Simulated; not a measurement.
System: MgO2, space group R-3m (No. 166), 3 atoms in the primitive cell. The cell is scaled at fixed shape and fractional positions. At 10.39 Å³/atom, a = 3.210 Å, c = 10.482 Å (hexagonal axes). Method: LDA, all-electron LAPW, no spin polarisation, no spin-orbit coupling, 10×10×10 k mesh, Fermi-Dirac smearing of 0.05 eV.

At 10.39 Å³/atom the lowest conduction levels at the points plotted lie 2.19 eV (Z), 3.40 eV (F), 4.04 eV (L) and 4.35 eV (Γ) above the valence top at Z.

Q: How does each level move from 9.77 Å³/atom to 11.01 Å³/atom?

A: Z falls by 0.73 eV, F falls by 0.66 eV, L falls by 0.61 eV and Γ falls by 0.44 eV. Straight lines against ln V have slopes of −6.1 eV at Z, −5.5 eV at F, −5.1 eV at L and −3.6 eV at Γ. The lowest is the one at Z, over the whole range, so among these points the gap stays direct.

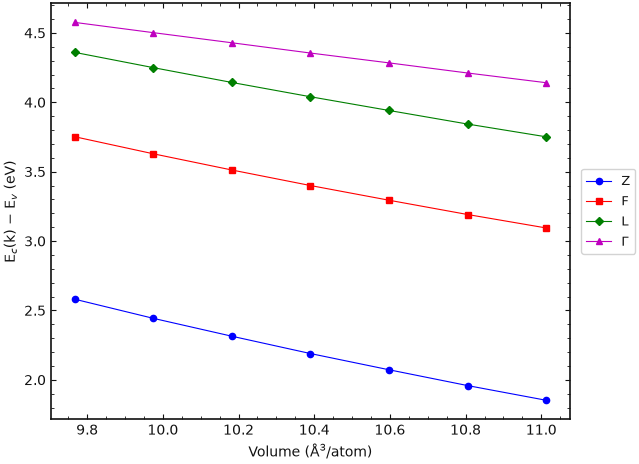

Lowest conduction level at each named k point, counted from the valence-band top at Z. In reduced coordinates of the cell that was run, Z is (0.5, 0.5, 0.5), F is (0.5, 0.5, 0) and L is (0.5, 0, 0).

| volume | Z (eV) | F (eV) | L (eV) | Γ (eV) | pressure (GPa) |
| --- | --- | --- | --- | --- | --- |
| 9.77 Å³/atom | 2.58 | 3.75 | 4.36 | 4.58 | −2.0 |
| 9.97 Å³/atom | 2.44 | 3.63 | 4.25 | 4.50 | −4.9 |
| 10.18 Å³/atom | 2.31 | 3.51 | 4.14 | 4.43 | −7.6 |
| 10.39 Å³/atom | 2.19 | 3.40 | 4.04 | 4.35 | −9.9 |
| 10.60 Å³/atom | 2.07 | 3.29 | 3.94 | 4.28 | −12.0 |
| 10.81 Å³/atom | 1.96 | 3.19 | 3.84 | 4.21 | −13.9 |
| 11.01 Å³/atom | 1.85 | 3.09 | 3.75 | 4.14 | −15.6 |

LDA, GGA and most meta-GGA functionals understate gaps. The cell comes from a database of computed structures, and whether it is the stable form of this composition wasn't checked.

Wall times with 3 atoms in the input: LDA band structure, 15 s on 2 threads of Arm Neoverse V2; LDA single point (6 runs), 19 to 20 s each on 2 threads of Arm Neoverse V1. Launch command of the longest: `dft run input.yaml --threads 2 --pin off --max-ram 6144MiB --backend cpu --events-out ev --progress --plain --runs-dir out`. This isn't a like-for-like benchmark. The hosts were shared, and the program was a development build.
